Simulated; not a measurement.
```cif
data_structure
_symmetry_space_group_name_H-M 'P 1'
_symmetry_Int_Tables_number 1
_cell_length_a 4.0626
_cell_length_b 4.0626
_cell_length_c 28.7129
_cell_angle_alpha 90.000
_cell_angle_beta 90.000
_cell_angle_gamma 90.000
_cell_volume 473.90
loop_
_atom_site_label
_atom_site_type_symbol
_atom_site_fract_x
_atom_site_fract_y
_atom_site_fract_z
_atom_site_occupancy
As1 As 0.00072 0.50000 0.26110 1
Ga1 Ga 0.50072 0.50000 0.31008 1
As2 As 0.50069 0.00000 0.36250 1
Ga2 Ga 0.00069 0.00000 0.41084 1
As3 As 0.00073 0.50000 0.46316 1
Ga3 Ga 0.50075 0.50000 0.51239 1
```

Not relaxed (largest force 0.3 eV/Å).

Theory: DFT PBE, scalar-relativistic, plane waves, PAW.

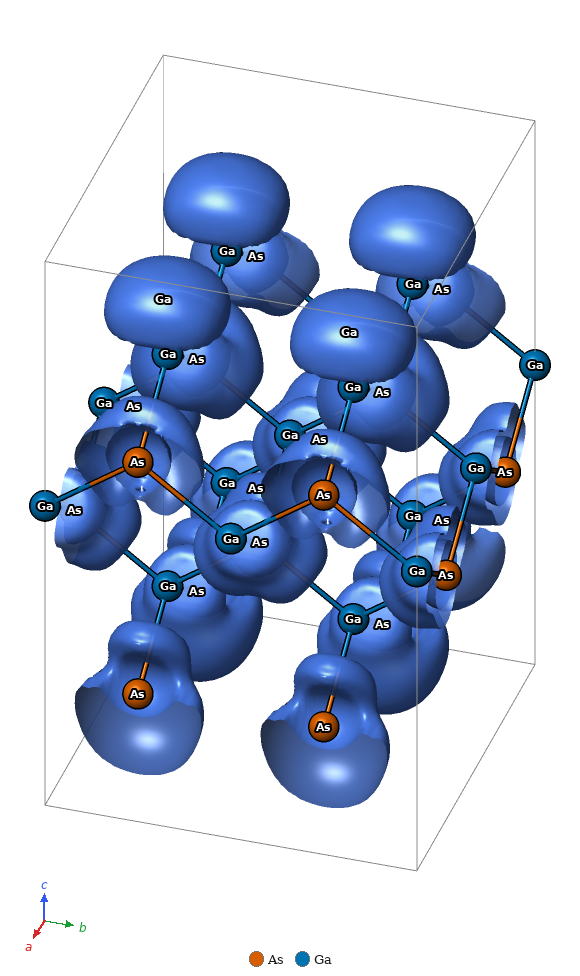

GaAs (slab). Isosurface of the ELF at 0.6 (blue), seen at an oblique angle. Core shells and regions of very low density are left out. Sticks mark near contacts.

**What do the ELF domains correspond to?**

At this value the surface marks out three regions on As in which the atom's valence shell and bonds are merged and one lobe on Ga, pointing away from the bonds (lone pairs), counted in one cell of 6 atoms. Counts are for one cell; the picture repeats the cell along the surface.

Values along some short contacts:
Ga–As (2.46 Å): the ELF peaks at about 0.75 between the atoms. Ga–As (2.53 Å): the ELF peaks at about 0.75 between the atoms.

**Does the calculation give a band gap?**

It is gapless in this calculation (a metal or semimetal).

Cost: the PBE single point behind this (6 atoms in its input) took 18 s of wall time on 4 threads of Arm Neoverse V2, with a peak memory of 1.1 GiB. Launch command: `dft run input.yaml --threads 4 --pin off --max-ram 10240MiB --backend cpu --events-out ev --progress --plain --runs-dir out`. The host was shared, so the time is rough. The program was a development build.
